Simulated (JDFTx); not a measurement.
**Run report: BaF2, band-structure run**

The run: band-structure run of BaF2 (Fm-3m, 3 atoms in the cell). Method and program: Kohn-Sham DFT of a periodic cell, PBEsol, PseudoDojo-SR-PBEsol-0.4.1-standard, no spin polarisation (JDFTx 1.7.0 (patched build)).

The structure derives from an entry of the Crystallography Open Database.

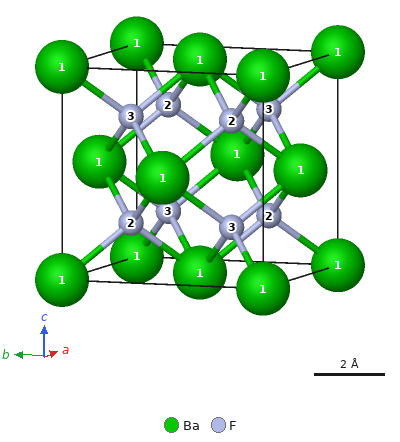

Figure 1. The structure as given in the input (ball-and-stick view of the cell 4 times as large as that of the calculation, set on its symmetry axes, seen at an oblique angle; atoms are numbered from 1 in the order of the input). Near neighbours in the crystal (not all of them lie inside the picture): Ba has 8 F at 2.68 Å; F has 4 Ba at 2.68 Å.

Results in brief

```csv
quantity,value
outcome,converged
space group (tolerance 0.01 Å),Fm-3m (225)
electrons treated,24
gap on the band path,6.68 eV
hardware,"1 thread of Intel Xeon @ 2.50GHz (Skylake/Cascade Lake), 16 GiB of memory available, shared host"
wall time,83 s
peak memory,0.17 GiB
```

Input file
```
lattice Face-Centered Cubic 11.7164909453
coords-type Lattice
ion Ba     0.0000000000     0.0000000000     0.0000000000 1
ion F      0.7500000000     0.7500000000     0.7500000000 1
ion F      0.2500000000     0.2500000000     0.2500000000 1

ion-species pseudo/Ba.upf
ion-species pseudo/F.upf
elec-cutoff 42 336
elec-ex-corr gga-PBEsol
elec-smearing Fermi 0.0018374661
elec-n-bands 18
electronic-minimize nIterations 30 energyDiffThreshold 1e-06
davidson-band-ratio 1.3
forces-output-coords Cartesian
include path.kpoints
symmetries none
fix-electron-density run.$VAR

dump-name bands.$VAR
dump End Ecomponents EigStats BandEigs Kpoints Forces
```

File path.kpoints
```
kpoint +0.0000000000 +0.0000000000 +0.0000000000 0.020000000000
kpoint +0.0714285714 +0.0000000000 +0.0714285714 0.020000000000
kpoint +0.1428571429 +0.0000000000 +0.1428571429 0.020000000000
kpoint +0.2142857143 +0.0000000000 +0.2142857143 0.020000000000
kpoint +0.2857142857 +0.0000000000 +0.2857142857 0.020000000000
kpoint +0.3571428571 +0.0000000000 +0.3571428571 0.020000000000
kpoint +0.4285714286 +0.0000000000 +0.4285714286 0.020000000000
kpoint +0.5000000000 +0.0000000000 +0.5000000000 0.020000000000
kpoint +0.5000000000 +0.0833333333 +0.5833333333 0.020000000000
kpoint +0.5000000000 +0.1666666667 +0.6666666667 0.020000000000
kpoint +0.5000000000 +0.2500000000 +0.7500000000 0.020000000000
kpoint +0.4375000000 +0.3125000000 +0.7500000000 0.020000000000
kpoint +0.3750000000 +0.3750000000 +0.7500000000 0.020000000000
kpoint +0.3281250000 +0.3281250000 +0.6562500000 0.020000000000
kpoint +0.2812500000 +0.2812500000 +0.5625000000 0.020000000000
kpoint +0.2343750000 +0.2343750000 +0.4687500000 0.020000000000
kpoint +0.1875000000 +0.1875000000 +0.3750000000 0.020000000000
kpoint +0.1406250000 +0.1406250000 +0.2812500000 0.020000000000
kpoint +0.0937500000 +0.0937500000 +0.1875000000 0.020000000000
kpoint +0.0468750000 +0.0468750000 +0.0937500000 0.020000000000
kpoint +0.0000000000 +0.0000000000 +0.0000000000 0.020000000000
kpoint +0.0833333333 +0.0833333333 +0.0833333333 0.020000000000
kpoint +0.1666666667 +0.1666666667 +0.1666666667 0.020000000000
kpoint +0.2500000000 +0.2500000000 +0.2500000000 0.020000000000
kpoint +0.3333333333 +0.3333333333 +0.3333333333 0.020000000000
kpoint +0.4166666667 +0.4166666667 +0.4166666667 0.020000000000
kpoint +0.5000000000 +0.5000000000 +0.5000000000 0.020000000000
kpoint +0.5250000000 +0.4500000000 +0.5250000000 0.020000000000
kpoint +0.5500000000 +0.4000000000 +0.5500000000 0.020000000000
kpoint +0.5750000000 +0.3500000000 +0.5750000000 0.020000000000
kpoint +0.6000000000 +0.3000000000 +0.6000000000 0.020000000000
kpoint +0.6250000000 +0.2500000000 +0.6250000000 0.020000000000
kpoint +0.5625000000 +0.2500000000 +0.6875000000 0.020000000000
kpoint +0.5000000000 +0.2500000000 +0.7500000000 0.020000000000
kpoint +0.5000000000 +0.2916666667 +0.7083333333 0.020000000000
kpoint +0.5000000000 +0.3333333333 +0.6666666667 0.020000000000
kpoint +0.5000000000 +0.3750000000 +0.6250000000 0.020000000000
kpoint +0.5000000000 +0.4166666667 +0.5833333333 0.020000000000
kpoint +0.5000000000 +0.4583333333 +0.5416666667 0.020000000000
kpoint +0.5000000000 +0.5000000000 +0.5000000000 0.020000000000
kpoint +0.4791666667 +0.4791666667 +0.5416666667 0.020000000000
kpoint +0.4583333333 +0.4583333333 +0.5833333333 0.020000000000
kpoint +0.4375000000 +0.4375000000 +0.6250000000 0.020000000000
kpoint +0.4166666667 +0.4166666667 +0.6666666667 0.020000000000
kpoint +0.3958333333 +0.3958333333 +0.7083333333 0.020000000000
kpoint +0.3750000000 +0.3750000000 +0.7500000000 0.020000000000
kpoint +0.6250000000 +0.2500000000 +0.6250000000 0.020000000000
kpoint +0.5833333333 +0.1666666667 +0.5833333333 0.020000000000
kpoint +0.5416666667 +0.0833333333 +0.5416666667 0.020000000000
kpoint +0.5000000000 +0.0000000000 +0.5000000000 0.020000000000
```

Run as:
```bash
jdftx -c 1 -i bands.in -o bands.out
```

Output
```
*************** JDFTx 1.7.0 (patched build) ***************

Input parsed successfully to the following command list (including defaults):
[... the input with its defaults ...]

---------- Initializing the Grid ----------
R =
[            0      5.85825      5.85825  ]
[      5.85825            0      5.85825  ]
[      5.85825      5.85825            0  ]
unit cell volume = 402.099
G =
[  -0.536269   0.536269   0.536269  ]
[   0.536269  -0.536269   0.536269  ]
[   0.536269   0.536269  -0.536269  ]
Minimum fftbox size, Smin = [  72  72  72  ]
Chosen fftbox size, S = [  72  72  72  ]

---------- Initializing tighter grid for wavefunction operations ----------
R =
[            0      5.85825      5.85825  ]
[      5.85825            0      5.85825  ]
[      5.85825      5.85825            0  ]
unit cell volume = 402.099
G =
[  -0.536269   0.536269   0.536269  ]
[   0.536269  -0.536269   0.536269  ]
[   0.536269   0.536269  -0.536269  ]
Minimum fftbox size, Smin = [  52  52  52  ]
Chosen fftbox size, S = [  54  54  54  ]

---------- Exchange Correlation functional ----------
Initalized PBEsol GGA exchange.
Initalized PBEsol GGA correlation.

---------- Setting up pseudopotentials ----------
Width of ionic core gaussian charges (only for fluid interactions / plotting) set to 0

Reading pseudopotential file 'pseudo/Ba.upf':
  'Ba' pseudopotential, 'PBESOL' functional
  Generated using ONCVPSP code by D. R. Hamann
  10 valence electrons, 3 orbitals, 6 projectors, 1001 radial grid points, with lMax = 2
    5S    l: 0   occupation:  2.0   eigenvalue: -1.238581
    5P    l: 1   occupation:  6.0   eigenvalue: -0.688736
    6S    l: 0   occupation:  2.0   eigenvalue: -0.119319
  Core radius for overlap checks: 2.08 bohrs.

Reading pseudopotential file 'pseudo/F.upf':
  'F' pseudopotential, 'PBESOL' functional
  Generated using ONCVPSP code by D. R. Hamann
  7 valence electrons, 2 orbitals, 5 projectors, 832 radial grid points, with lMax = 2
    2S    l: 0   occupation:  2.0   eigenvalue: -1.092210
    2P    l: 1   occupation:  5.0   eigenvalue: -0.406148
  Core radius for overlap checks: 1.56 bohrs.

Initialized 2 species with 3 total atoms.

Folded 50 k-points by 1x1x1 to 50 k-points.

---------- Setting up k-points, bands, fillings ----------
No reducable k-points.
Computing the number of bands and number of electrons
Calculating initial fillings.
nElectrons:  24.000000   nBands: 18   nStates: 50

----- Setting up reduced wavefunction bases (one per k-point) -----
average nbasis = 5220.840 , ideal nbasis = 5227.579

---------- Setting up ewald sum ----------
Optimum gaussian width for ewald sums = 2.486850 bohr.
Real space sum over 1331 unit cells with max indices [  5  5  5  ]
Reciprocal space sum over 3375 terms with max indices [  7  7  7  ]

---------- Allocating electronic variables ----------
Reading n from file 'run.n' ... done
Initializing wave functions:  linear combination of atomic orbitals
Note: number of bands (18) exceeds available atomic orbitals (13)

----------- Band structure minimization -------------
Minimization will be done independently for each quantum number.

---- Minimization of quantum number:     0  [ +0.0000000 +0.0000000 +0.0000000 ]  0.040000000 ----
BandDavidson: Iter:   0  Eband: +0.094914700895979
BandDavidson: Iter:   1  Eband: +0.051531741665673  dEband: -4.338296e-02
BandDavidson: Iter:   2  Eband: +0.039128746809218  dEband: -1.240299e-02
BandDavidson: Iter:   3  Eband: +0.038247304686035  dEband: -8.814421e-04
[... 644 lines of inner loops ...]
BandDavidson: Iter:   8  Eband: +0.046030526109753  dEband: -1.782761e-06
BandDavidson: Iter:   9  Eband: +0.046030003349594  dEband: -5.227602e-07
BandDavidson: Converged (dEband<1.000000e-06)
	FillingsUpdate:  mu: +0.300000000  nElectrons: 24.000000

Dumping 'bands.eigStats' ...
	eMin: -0.733074 at state 20 ( [ +0.000000 +0.000000 +0.000000 ] spin 0 )
	HOMO: +0.113781 at state 15 ( [ +0.234375 +0.234375 +0.468750 ] spin 0 )
	mu  : +0.300000
	LUMO: +0.359224 at state 20 ( [ +0.000000 +0.000000 +0.000000 ] spin 0 )
	eMax: +0.648756 at state 33 ( [ +0.500000 +0.250000 -0.250000 ] spin 0 )
	HOMO-LUMO gap: +0.245443
	Optical gap  : +0.248745 at state 0 ( [ +0.000000 +0.000000 +0.000000 ] spin 0 )
Done!
```
